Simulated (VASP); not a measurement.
**AlCu3: 7 runs along one coordinate**

System: AlCu3 (4 atoms in the cell).
Method: Kohn-Sham DFT of a periodic cell, PBEsol, VASP PAW PBE potentials, recommended, no spin polarisation (VASP 6.6.1).

The 7 runs differ only in the geometry, by an even scaling of the cell at fixed fractional positions. The structure derives from a Materials Project entry.

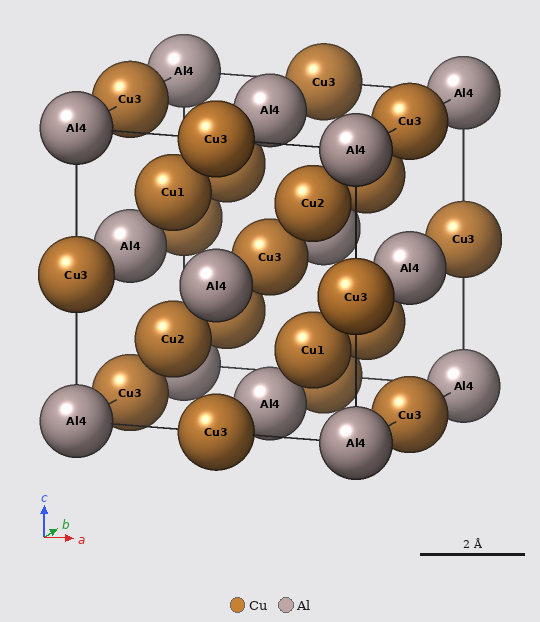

Figure 1. The structure of run 4 (spheres-only view of the cell 4 times as large as that of the calculation, set on its symmetry axes, seen slightly off an axis; atoms are numbered from 1 in the order of the input). An atom can appear more than once, as a periodic image.

**INCAR of run 4**
```
SYSTEM = AlCu3
PREC     = Accurate       ! precision mode
ENCUT    = 520            ! plane-wave cutoff, eV
EDIFF    = 1E-7           ! SCF threshold, eV
ISMEAR   = -1             ! smearing method
SIGMA    = 0.05           ! smearing width, eV
LREAL    = .FALSE.        ! projectors in reciprocal space
LASPH    = .TRUE.         ! aspherical terms in the spheres
NELM     = 100            ! most SCF steps
ALGO     = Normal         ! electronic algorithm
ISIF     = 2              ! what is computed and relaxed
LWAVE    = .FALSE.        ! write WAVECAR
LCHARG   = .TRUE.         ! write CHGCAR
GGA      = PS             ! functional
LELF     = .TRUE.         ! ELF
LVHAR    = .TRUE.       
NBANDS   = 26             ! bands
```

**KPOINTS of run 4**
```
regular mesh
0
G
  8 8 8
  0 0 0
```

**POSCAR of run 4**
```
AlCu3
1.0
    0.0000000000      2.8880109880      2.8880109880
    2.8880109880      0.0000000000      2.8880109880
    2.8880109880      2.8880109880      0.0000000000
Cu Al
3 1
Direct
    0.7500000000      0.7500000000      0.7500000000
    0.2500000000      0.2500000000      0.2500000000
    0.5000000000      0.5000000000      0.5000000000
    0.0000000000      0.0000000000      0.0000000000
```

Command:
```bash
cat potpaw_PBE.64/Cu/POTCAR potpaw_PBE.64/Al/POTCAR > POTCAR
mpirun -np 1 vasp_std > vasp.out
```

Run 5 has the same physical settings and fractional positions; its lattice vectors (Å) are:
```
   0.000000    2.907137    2.907137
   2.907137    0.000000    2.907137
   2.907137    2.907137    0.000000
```

**Results, with one run withheld**

| run | volume per atom (Å³) | free energy per atom, from the lowest run given (meV) | pressure (GPa) |
| --- | --- | --- | --- |
| 1 | 11.321 | 21.93 | 10.52 |
| 2 | 11.562 | 9.19 | 6.58 |
| 3 | 11.803 | 2.09 | 3.11 |
| 4 | 12.044 | 0.00 | −0.01 |
| 5 | 12.285 | ? | ? |
| 6 | 12.526 | 8.79 | −5.58 |
| 7 | 12.767 | 18.74 | −7.78 |

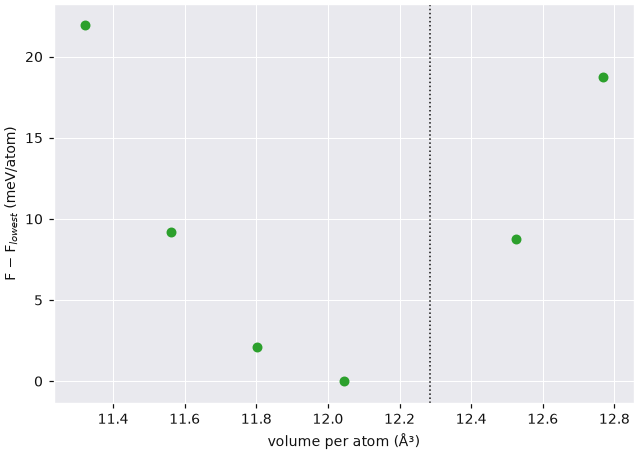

Figure 2. Free energy per atom of the runs given; the dotted line marks run 5.

What should run 5 give?

A cubic polynomial in V^(−2/3) (the Birch–Murnaghan form), fitted to the 6 runs given, misses them by under 0.01 meV per atom. With x = V^(−2/3) − 0.19093 Å⁻², it reads F = 0.074675 + 329.15 x + 3.488e+05 x² + 6.5086e+05 x³ (meV per atom). At run 5 it gives 2.40 meV per atom, and the run itself gives 2.40. The slope of the fit gives a pressure −dF/dV of −2.97 GPa there, and the run prints −3.07 GPa. The two needn't agree exactly: the fit is approximate, and the printed stress carries an error of its own. The fit has its minimum at 12.031 Å³ per atom, where V d²F/dV² gives 149 GPa: the bulk modulus at this level, since symmetry fixes the shape and the positions.

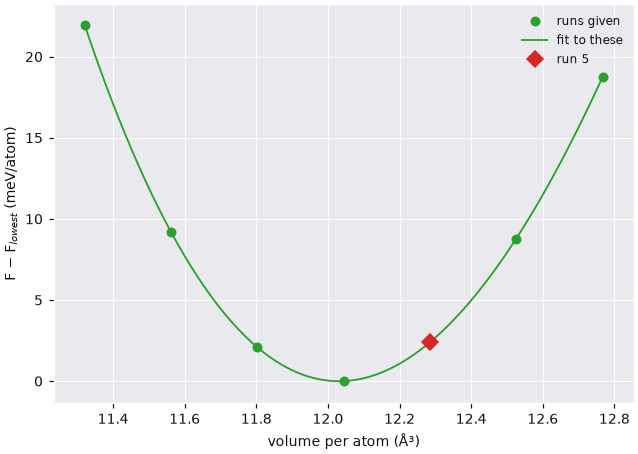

Figure 3. The fit and the withheld run.

**OSZICAR and lines of OUTCAR (run 5)**
```
N       E                     dE             d eps       ncg     rms          rms(c)
DAV:   1     0.246711351401E+03    0.24671E+03   -0.15697E+04  1628   0.216E+03
DAV:   2    -0.343398339168E+01   -0.25015E+03   -0.23931E+03  1512   0.350E+02
DAV:   3    -0.218136526942E+02   -0.18380E+02   -0.17299E+02  1704   0.133E+02
DAV:   4    -0.222306396592E+02   -0.41699E+00   -0.41579E+00  2184   0.230E+01
DAV:   5    -0.222377457169E+02   -0.71061E-02   -0.71050E-02  2286   0.237E+00    0.174E+01
DAV:   6    -0.208446548283E+02    0.13931E+01   -0.46763E+01  1768   0.163E+02    0.113E+01
DAV:   7    -0.177718398434E+02    0.30728E+01   -0.11010E+01  1836   0.768E+01    0.927E-01
DAV:   8    -0.177621330064E+02    0.97068E-02   -0.49047E-01  2224   0.134E+01    0.128E+00
DAV:   9    -0.177446524228E+02    0.17481E-01   -0.50229E-02  1974   0.113E+01    0.859E-01
DAV:  10    -0.177315482342E+02    0.13104E-01   -0.25683E-02  1852   0.569E+00    0.132E-01
DAV:  11    -0.177317749203E+02   -0.22669E-03   -0.66663E-03  1976   0.107E+00    0.495E-02
DAV:  12    -0.177317864651E+02   -0.11545E-04   -0.60434E-04  1690   0.468E-01    0.279E-02
DAV:  13    -0.177318014617E+02   -0.14997E-04   -0.21606E-04  1784   0.357E-01    0.372E-02
DAV:  14    -0.177317775255E+02    0.23936E-04   -0.48749E-05  1800   0.186E-01    0.930E-03
DAV:  15    -0.177317766452E+02    0.88024E-06   -0.57501E-06  2122   0.377E-02    0.406E-03
DAV:  16    -0.177317765363E+02    0.10893E-06   -0.18522E-07  1050   0.802E-03    0.276E-03
DAV:  17    -0.177317763880E+02    0.14832E-06   -0.41257E-07  1356   0.157E-02    0.318E-04
DAV:  18    -0.177317764213E+02   -0.33307E-07   -0.60486E-08   812   0.366E-03
   1 F= -.17731776E+02 E0= -.17729965E+02  d E =-.362227E-02
[... from OUTCAR:]
  free energy    TOTEN  =       -17.73177642 eV
  energy without entropy =      -17.72815415  energy(sigma->0) =      -17.72996529
 E-fermi :   8.2713     XC(G=0): -12.3677     alpha+bet :-14.6745
  free  energy   TOTEN  =       -17.7317764213 eV
  energy  without entropy=      -17.7281541519  energy(sigma->0) =      -17.72996529
```

Wall time of the runs with 4 atoms in the input: PBEsol single point, 38 s; PBEsol equation of state (6 runs), 38 to 44 s each. They ran on one MPI rank of Intel Xeon Platinum 8488C (Sapphire Rapids). This isn't a like-for-like benchmark. The hosts were shared, so the times are rough.
